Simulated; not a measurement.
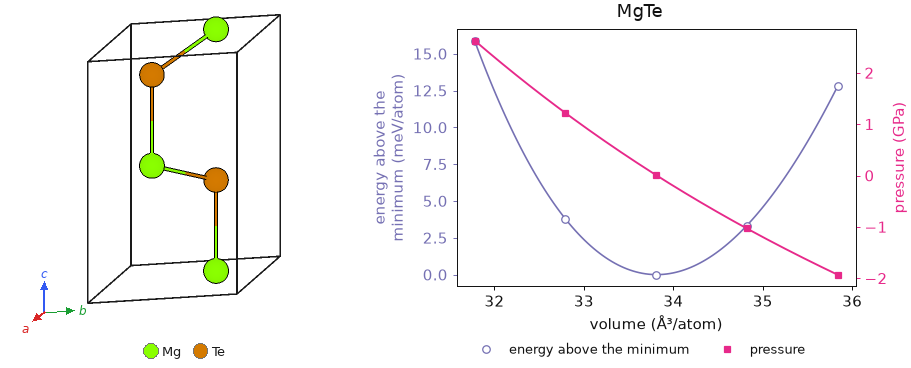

The figure shows the energy above the minimum and pressure against volume for MgTe, space group P6_3mc (No. 186). The conventional cell is drawn beside the plot.

Cell as given: a = 4.577 Å, b = 4.577 Å, c = 7.452 Å, α = 90.00°, β = 90.00°, γ = 120.00°; 4 atoms.

Method: third-order Birch-Murnaghan fit to density functional energies at scaled volumes of the given relaxed cell, shape and atoms relaxed at each volume (as far as symmetry leaves them free); energies count from the fitted minimum; plane waves with PAW datasets, Γ-centred k mesh. Level: r2SCAN, no spin polarisation.

```tsv
setting	value
wave cutoff	500 eV
k mesh	6×6×4
occupations	Gaussian
smearing width	0.02 eV
```

### What equilibrium volume and bulk modulus follow from the curve?

A third-order Birch–Murnaghan fit gives V0 = 33.81 Å³/atom, B0 = 37.4 GPa and B′ = 4.1.

### What does the pressure do across the range?

It falls from 2.63 GPa at volume 31.779 Å³/atom to −1.93 GPa at 35.836 Å³/atom, and changes sign near 33.8 Å³/atom.

Wall time of the runs with 4 atoms in the input, where recorded: r2SCAN fixed-volume relaxation (4 runs), 37 to 40 s each; r2SCAN cell relaxation, 99 s. They ran on one thread of Arm Neoverse V1. This isn't a like-for-like benchmark. The hosts were shared, so the times are rough. The program was a development build.
